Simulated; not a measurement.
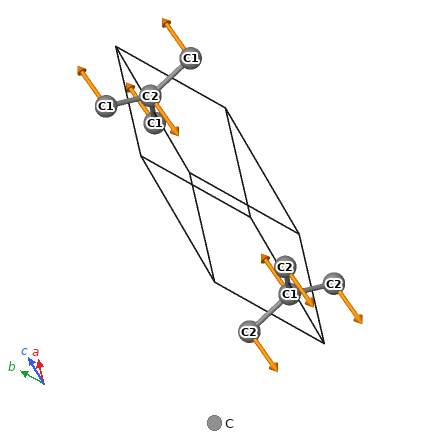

The system is C (R-3m, No. 166; 2 atoms in the cell); the picture shows the reference structure; orange arrows give the pattern of the mode. 
- The energy is mapped over a normal mode and a strain (zone-centre modes of the 2-atom cell of this scan) (x along [1 0 0], y along [1 2 0], z along [0 0 1] of the conventional cell).
- First axis: amplitude of mode 4 (866 cm⁻¹), largest displacement in the unstrained cell. Second axis: equal normal strain along x, y and z.
- Nothing is relaxed (the pattern is fixed in fractional coordinates).
- Grid: 11 × 7 points.
- Points are written as (first, second).
- All energies are given in meV per cell relative to the lowest grid point.
- Computed with DFT PBE+D3(BJ), scalar-relativistic, plane waves, PAW. Settings: cutoff 520 eV, k-mesh 15×15×15, gaussian smearing 0.05 eV, no spin polarisation.

Its coordinates:

```yaml
crystal:
  lattice:
    - [1.23248, 0.71157, 3.36094]
    - [-1.23248, 0.71157, 3.36094]
    - [0.00000, -1.42315, 3.36094]
  atoms:
    - { symbol: C, position: [0.16660, 0.16660, 0.16660] }
    - { symbol: C, position: [0.83340, 0.83340, 0.83340] }
```

Range: amplitude of mode 4 (866 cm⁻¹), largest displacement in the unstrained cell from −0.095 to 0.095 Å; equal normal strain along x, y and z from −2.50 to 2.50 %.

Question: Predict the map.

Answer: The lowest grid point is at (0.000 Å, 0.00 %). No other kind of well shows on this grid. The highest grid point, (−0.095 Å, 2.50 %), lies 399 meV above the lowest.

| second ↓, first → | −0.095 | −0.076 | −0.057 | −0.038 | −0.019 | 0.000 | 0.019 | 0.038 | 0.057 | 0.076 | 0.095 |
| --- | --- | --- | --- | --- | --- | --- | --- | --- | --- | --- | --- |
| 2.50 | 399 | 286 | 198 | 135 | 97 | 85 | 97 | 134 | 197 | 285 | 398 |
| 1.67 | 349 | 237 | 151 | 89 | 51 | 39 | 51 | 88 | 150 | 237 | 349 |
| 0.83 | 315 | 205 | 120 | 59 | 22 | 10 | 22 | 58 | 119 | 205 | 315 |
| 0.00 | 299 | 192 | 108 | 48 | 12 | 0 | 12 | 48 | 108 | 192 | 300 |
| −0.83 | 304 | 198 | 116 | 57 | 22 | 10 | 22 | 57 | 116 | 198 | 305 |
| −1.67 | 329 | 226 | 146 | 89 | 55 | 43 | 54 | 89 | 146 | 227 | 331 |
| −2.50 | 377 | 277 | 199 | 143 | 110 | 99 | 110 | 144 | 199 | 278 | 379 |

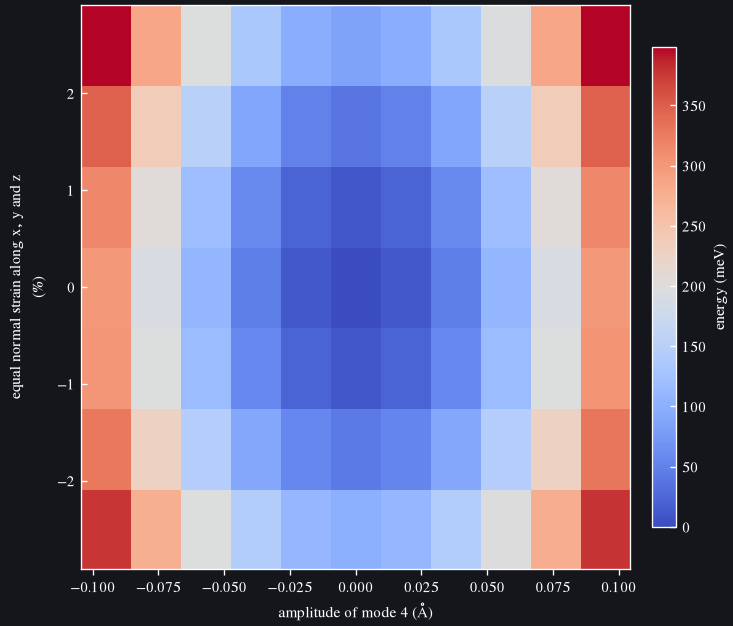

Drawn: one coloured cell a grid point.

The whole map (77 points run) took 2.5 min on 1 thread of AMD EPYC 9R45 96-Core Processor (Zen 5), with other jobs on the host.

PAW datasets: the set soft_1.
